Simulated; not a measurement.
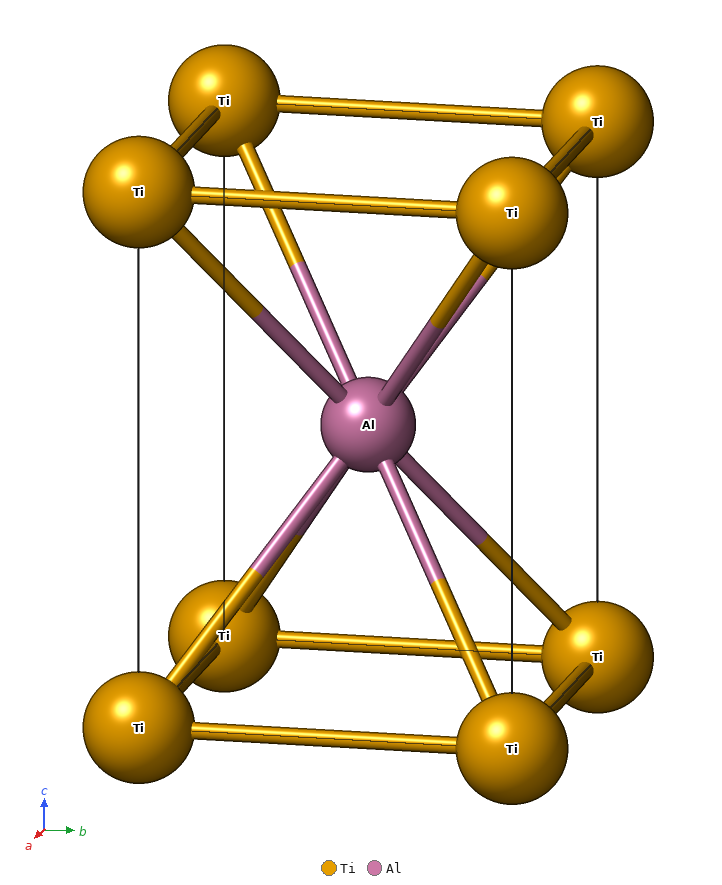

The image is a ball-and-stick drawing of a crystal, viewed slightly off an axis. Thin lines show the conventional unit cell, with boundary atoms drawn in all their periodic places. Cell: a = 2.82 Å, b = 2.82 Å, c = 4.07 Å, α = 90.00°, β = 90.00°, γ = 90.00°.

The model was built from a structure as deposited in the Crystallography Open Database. Earlier steps of the study may have refined or changed the cell and positions. An electronic-structure calculation with the program was run on it.

> What is this?

Its composition is TiAl. The symmetry is that of P4/mmm (No. 123), on a primitive tetragonal lattice. The arrangement is known as CuAu (L1₀) type. Content of the cell: 1 Ti, 1 Al (Z = 1). Each Ti is bonded to eight Al and four Ti in a cuboctahedral arrangement (about 2.9 Å to Al, 2.8 Å to Ti). Each Al has eight Ti and four Al in a cuboctahedral arrangement (about 2.9 Å to Ti, 2.8 Å to Al). The bonds build a three-dimensional framework.

All computed values are from the program, DFT PBE, scalar-relativistic, plane waves, PAW. Settings: a kinetic-energy cutoff of 420 eV, a 20×20×14 grid in reciprocal space, Gaussian smearing of 0.1 eV, no spin polarisation.

> Metal or not?

No gap: in this calculation bands cross the Fermi level.

> Give the Bader charge of each element.

Ti +0.68 e; Al -0.68 e.

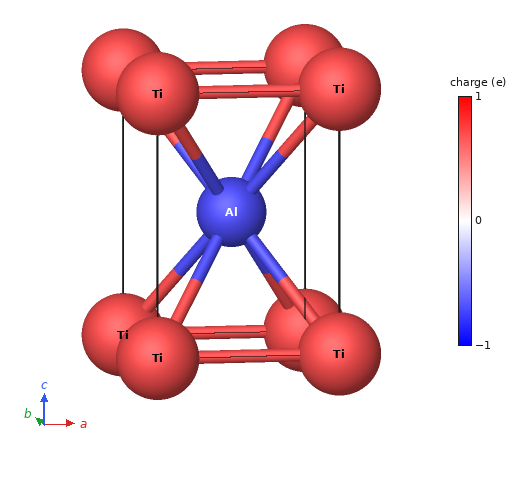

The atoms coloured by those charges. The run's cell of 2 atoms is drawn.

> Is this the optimised geometry for these settings?

Yes. All forces vanish to within 0.01 eV/Å. The pressure is 0.0 GPa, close to zero.

Timing: the PBE single point behind this (2 atoms in its input) took 40 s on one thread of Intel Xeon at 2.7 GHz, with a peak memory of 0.55 GiB. Launch command: `dft run input.yaml --threads 1 --pin off --max-ram 2560MiB --backend cpu --events-out ev --progress --plain --runs-dir out`. The host was shared, and the program was a development build.
